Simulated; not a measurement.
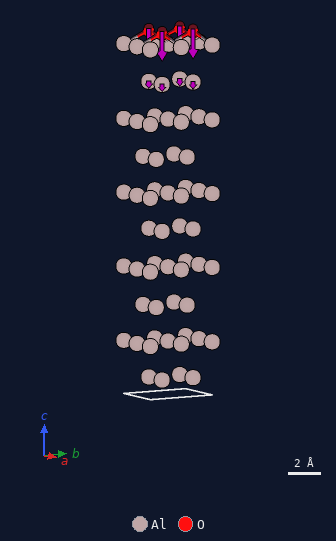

A constrained relaxation of a slab of composition Al10O (cut from the P6_3/mmc phase). The starting structure is drawn faded, the final one solid; purple arrows show the displacements, magnified 10 times.

The picture is a ball-and-stick view of the 2 × 2 repeat of the cell, outlined in the plane, without the vacuum, seen from a free direction.

Case: O put at a hollow Al-Al-Al site. The slab is the (0 0 1) face of Al with O on it. 5 atoms are held fixed.

Method: DFT PBEsol, scalar-relativistic, plane waves, PAW.

The input:
```yaml
crystal:
  lattice:
    - [2.8362844919, 0.0, 0.0]
    - [-1.4181422459, 2.4562944223, 0.0]
    - [0.0, 0.0, 39.9748362738]
  atoms:
    - { symbol: Al, position: [0.3333333333, 0.6666666667, 0.2126337664] }
    - { symbol: Al, position: [0.0, 0.0, 0.2709338767] }
    - { symbol: Al, position: [0.6666666667, 0.3333333333, 0.329233987] }
    - { symbol: Al, position: [0.0, 0.0, 0.3875340974] }
    - { symbol: Al, position: [0.3333333333, 0.6666666667, 0.4458342076] }
    - { symbol: Al, position: [0.0, 0.0, 0.5035201778] }
    - { symbol: Al, position: [0.6666666667, 0.3333333333, 0.5614996803] }
    - { symbol: Al, position: [0.0, 0.0, 0.6197912003] }
    - { symbol: Al, position: [0.3333333333, 0.6666666667, 0.6776229419] }
    - { symbol: Al, position: [0.0, 0.0, 0.7366719068] }
    - { symbol: O, position: [0.3333333333, 0.6666666667, 0.759686385] }
basis:
  ecutwfc: 420
kpoints:
  mp_grid: { grid: [12, 12, 1] }
hamiltonian:
  xc: pbesol
scf:
  occupations: { method: gaussian, width: 0.1 }
output:
  forces: true
  eigenvalues: true
  write_density: true
  write_potential: true
  elf: true
  volumetric_format: npy
relax:
  adjacent_minimum: "off"
  f_tol: 0.03
  max_steps: 70
  constraints: [{ sites: [0, 1, 2, 3, 4] }]
efield:
  axis: 3
  dipole_correction: true
  ramp_width: 0.04
```

Command:
```bash
dft run input.yaml --threads 1 --pin off --max-ram 2560MiB --backend cpu --events-out ev --progress --plain --runs-dir out
```

**Describe the change and its energy.**

Over 3 geometry steps the energy falls by 0.254 eV per cell of the calculation. Largest force component left free by the constraints: 2.8 eV/Å at the start, 0.0093 eV/Å at the end. The atom that moves furthest is O11 (0.19 Å along the normal (−c)). By element the largest moves are O 0.19 Å, Al 0.05 Å. The cell stays as it was. Some distances before and after: Al10–O11 1.878 → 1.798 Å. Among the angles between lasting bonds that change: O11–Al10–O11 98.1° → 104.2°, Al10–O11–Al10 98.1° → 104.2°.

Limits of the set-up: the periodic images lie only 2.8 Å apart, so the values are limited by the cell's size.

The PBEsol relaxation behind this (11 atoms in its input) took 2.6 min of wall time on one thread of Arm Neoverse N1, with a peak memory of 0.46 GiB. The host was shared, and the program was a development build.
